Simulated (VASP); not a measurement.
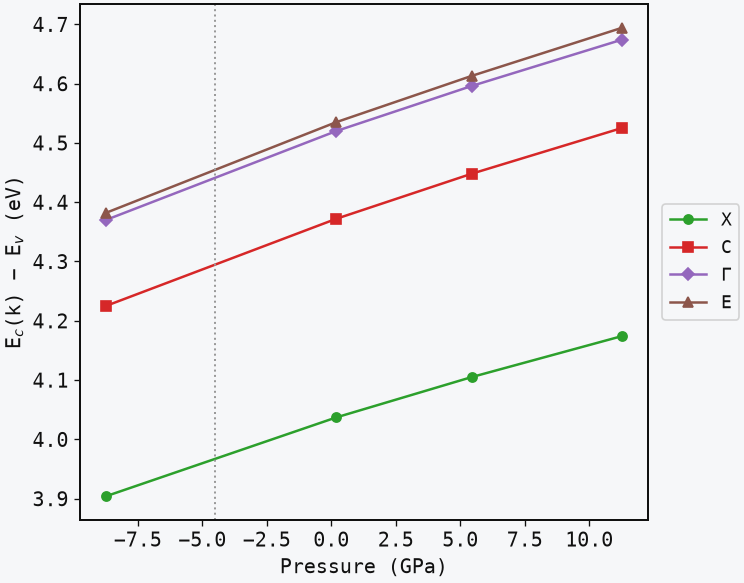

Lowest conduction level at each named k point, counted from the valence-band top at Γ. In reduced coordinates of the cell that was run, X is (−0.5, 0, 0), C is (−0.5, 0, 0.5) and E is (−0.5, 0.5, 0.5). One run is left out (dotted line).

System: monoclinic HfO2, space group P2_1/c, 12 atoms in the cell. The cell is scaled at fixed shape and fractional positions. At 11.48 Å³/atom, a = 5.11 Å, b = 5.17 Å, c = 5.29 Å, α = 90.00°, β = 99.58°, γ = 90.00°. Level of theory: PBE with D3(BJ) dispersion, VASP PAW PBE potentials, release 64 (Hf_pv, O), no spin polarisation, no spin-orbit coupling, 4×4×4 k mesh, 520 eV cutoff, Gaussian smearing of 0.02 eV; code VASP.

```csv
pressure,X (eV),C (eV),Γ (eV),E (eV),volume (Å³/atom)
−8.7 GPa,3.90,4.22,4.37,4.38,11.94
0.2 GPa,4.04,4.37,4.52,4.54,11.48
5.4 GPa,4.10,4.45,4.60,4.61,11.25
11.3 GPa,4.17,4.53,4.67,4.69,11.02
```

> Fill in the row for −4.5 GPa.

Fits through the other points give 3.97 eV at X, 4.29 eV at C, 4.44 eV at Γ and 4.45 eV at E (straight lines). The run itself gives 3.97, 4.30, 4.45 and 4.46 eV, within 0.01 eV of the estimates.

> What are the pressure coefficients?

Straight lines through the points have slopes of +13 at X, +15 at C, +15 at Γ and +16 at E (meV per GPa).

Spin-orbit coupling is left out, which matters for Hf. LDA, GGA and most meta-GGA functionals understate gaps.

Cost: 5 timed runs behind this (PBE+D3(BJ) equation of state; inputs of 12 atoms) took 59 to 68 s of wall time each (median 64 s), on 4 MPI ranks of Intel Xeon Platinum 8488C (Sapphire Rapids). Launch command: `mpirun -np 4 vasp_std > vasp.out`. The hosts were shared with other jobs.
